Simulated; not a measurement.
Input of the run:

```yaml
crystal:
  lattice:
    - [5.26, 0.0, 0.0]
    - [0.0, 5.068, 0.0]
    - [0.0, 0.0, 5.077]
  atoms:
    - { symbol: Zr, position: [0.53, 0.733, 0.25] }
    - { symbol: Zr, position: [0.47, 0.267, 0.75] }
    - { symbol: Zr, position: [0.03, 0.267, 0.25] }
    - { symbol: Zr, position: [0.97, 0.733, 0.75] }
    - { symbol: O, position: [0.729, 0.463, 0.5] }
    - { symbol: O, position: [0.271, 0.537, 0.0] }
    - { symbol: O, position: [0.229, 0.537, 0.5] }
    - { symbol: O, position: [0.771, 0.463, 0.0] }
    - { symbol: O, position: [0.861, 0.932, 0.394] }
    - { symbol: O, position: [0.139, 0.068, 0.894] }
    - { symbol: O, position: [0.361, 0.068, 0.394] }
    - { symbol: O, position: [0.639, 0.932, 0.894] }
hamiltonian:
  xc: pbesol
  pseudopotentials: { kind: paw }
kpoints:
  mp_grid: { grid: [5, 5, 5] }
  band_path:
    path:
      - [[0.0, 0.0, 0.0], [0.0, 0.5, 0.0], [0.0, 0.5, 0.5], [0.0, 0.0, 0.5], [0.0, 0.0, 0.0], [0.5, 0.0, 0.0], [0.5, 0.5, 0.0], [0.5, 0.5, 0.5], [0.5, 0.0, 0.5], [0.5, 0.0, 0.0]]
      - [[0.0, 0.0, 0.5], [0.5, 0.0, 0.5]]
      - [[0.5, 0.5, 0.0], [0.0, 0.5, 0.0]]
      - [[0.0, 0.5, 0.5], [0.5, 0.5, 0.5]]
    npoints: 10
scf:
  occupations: { method: fermi_dirac, width: 0.05 }
  n_extra_bands: 30
output:
  forces: true
  stress: true
  eigenvalues: true
  fatbands: false
```

System: ZrO2, space group Pca2_1 (No. 29), 12 atoms in the cell.

Method: PBEsol, built-in PAW, no spin polarisation, no spin-orbit coupling, 5×5×5 k mesh, 420 eV cutoff, Fermi-Dirac smearing of 0.05 eV.

What will the band structure and density of states look like? The path is Γ–X–S–Y–Γ–Z–U–R–T–Z|Y–T|U–X|S–R.

The bands leave a gap. The gap along this path is 3.82 eV and indirect, from the valence-band top at Γ to the conduction-band bottom at X; the smallest direct gap is 3.94 eV, between U and X. At S the lowest conduction band lies only 0.09 eV higher. The top valence level at Γ is a single band, not degenerate (spin aside). The next level lies only 0.14 eV lower. The top valence band spans 0.9 eV and the lowest conduction band 0.7 eV. The direct gaps are 4.26 eV at Y, 4.66 eV at U and 4.95 eV at Z.

The PAW data sets were made with another functional. LDA, GGA and most meta-GGA functionals understate gaps. The usual form of ZrO2 is monoclinic. In reduced coordinates of the cell that was run, X is (0, 0.5, 0), S is (0, 0.5, 0.5), Y is (0, 0, 0.5), Z is (0.5, 0, 0), U is (0.5, 0.5, 0), R is (0.5, 0.5, 0.5) and T is (0.5, 0, 0.5).

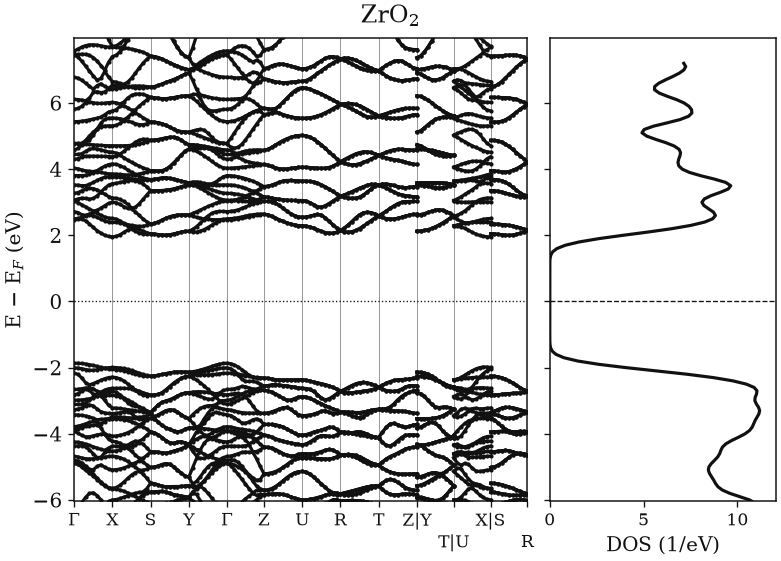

Band structure and density of states. Energies are counted from the Fermi level. The DOS curve is built from the levels of the k mesh with Gaussians 0.55 eV wide, which also blur the band edges; ripples of that width can come from the mesh.

Timing: the PBEsol band structure behind this (12 atoms in its input) took 32 s on 4 threads of Arm Neoverse V2, with a peak memory of 0.95 GiB. Command: `dft run input.yaml --threads 4 --pin off --max-ram 11264MiB --backend cpu --events-out ev --progress --plain --runs-dir out`. The host was shared with other jobs. The program was a development build.
